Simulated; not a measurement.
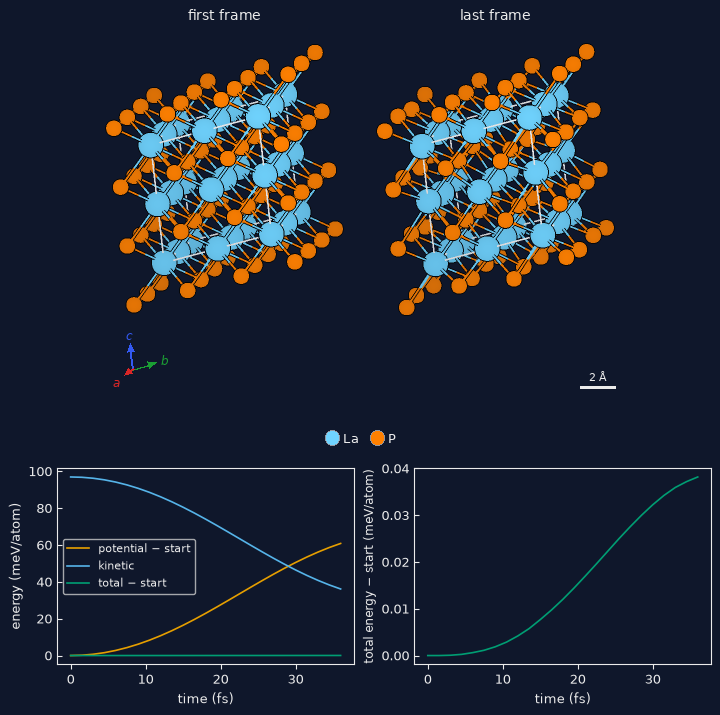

First-principles dynamics of a 16-atom cell of LaP (built on the measured structure type), of which 36 fs are on record. Style: ball-and-stick. Shown: the reduced simulation cell, slightly off an axis. Bonds to atoms that aren't drawn are left out. Lengths and directions refer to the drawn axes.

All numbers below come from an electronic-structure code, DFT, r2SCAN, plane waves, PAW. Settings: plane-wave cutoff 500 eV; k-point mesh 2 × 2 × 2; Fermi-Dirac smearing 0.069 eV; constant energy (NVE); velocities drawn for 800 K; time step 1.5 fs.

> Check the integration.

The total energy stays between 0 and 0.038 meV per atom of its start. A straight-line fit has a slope that amounts to +0.044 meV per atom over 36 fs (under 0.1 % of the mean kinetic energy), and the ripple about it is under 0.1 % of the kinetic energy's fluctuation. With a drift under 2 % and a ripple under 7 %, the integration is accurate. The run was cut off by its time limit after 24 steps. Over the second half the temperature averages 444 K (spread ±100 K). The potential energy still changes at the end, so equilibrium isn't shown. The potential energy in the second half lies on average 43.2 meV per atom above the first frame.

Time and hardware: the r2SCAN dynamics run behind this (16 atoms in its input) was stopped at its time limit after 7.6 min of wall time on 4 threads of Arm Neoverse N1, with a peak memory of 2.6 GiB. The command was `dft run input.yaml --threads 4 --pin off --max-ram 3686MiB --backend cpu --events-out ev --progress --plain --runs-dir out`. The host was shared with other jobs. The program was a development build.
